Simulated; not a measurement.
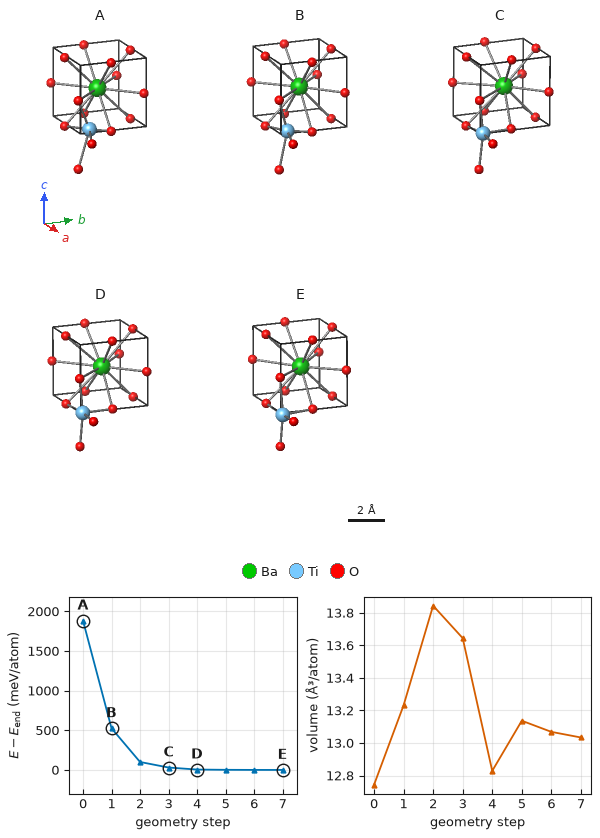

Frames of a relaxation of solid BaTiO$_{3}$ (set up in P1), marked on the history of the run. Style: ball-and-stick. Shown: the cell of the calculation, slightly off an axis.

Case: all Ti atoms moved 0.8 Å in one direction; relaxed back.

Method: DFT r2SCAN, scalar-relativistic, plane waves, PAW. (plane-wave cutoff 500 eV; k-point mesh 6 × 6 × 6; occupations gaussian; smearing width 0.05 eV; no spin polarisation; cell and atoms relaxed; force threshold 0.01 eV/Å; at most 80 steps)

### What happens along the run?

The run was cut off at its time limit before it had confirmed the relaxation, so the last structure need not be the relaxed one. The atom that moves furthest relative to the cell is the Ti atom (0.62 Å along [1 −2 −1]). By element the largest moves are Ti 0.62 Å, Ba 0.18 Å, O 0.18 Å. The volume changes by +2.3 %, with a 3.994 → 4.024 Å (+0.7 %), b = c 3.994 → 4.025 Å (+0.8 %), α 90.0° → 90.2°, β 90.0° → 90.2°, γ 90.0° → 89.8°. Some distances before and after: Ba–Ti 4.140 → 3.450 Å, Ba–Ti 2.841 → 3.514 Å, O–Ti 1.273 → 1.869 Å, O–Ti 2.763 → 2.167 Å. New bonds form: O–Ti (2.76 → 2.17 Å). Bond angles that change, for instance: Ti–O–Ti 137.1° → 171.1°, O–Ti–O 137.1° → 171.1°, O–Ti–O 120.7° → 89.6°. Within 0.06 Å the space group is Cm at the start and R3m at the end; at a tighter tolerance small leftover displacements or strains of the cell lower it. The energy falls by 1884 meV per atom in 7 geometry steps. Largest force component: 49 eV/Å at the start, 0.022 eV/Å at the end. Pressure: 54.93 GPa at the start and 0.14 GPa at the end. Cost: 20 min on 1 thread of AMD EPYC (Zen 3), on a shared host, peak memory 0.57 GiB. From step 0 to 1: the Ti atom moves most (0.19 Å), volume +3.8 %, energy −1358 meV per atom. From step 1 to 3: the Ti atom moves most (0.29 Å), volume +3.1 %, energy −495 meV per atom. From step 3 to 4: an O atom moves most (0.12 Å), volume −6.0 %, energy −25.5 meV per atom. From step 4 to 7: the Ti atom moves most (0.10 Å), volume +1.6 %, energy −4.9 meV per atom.
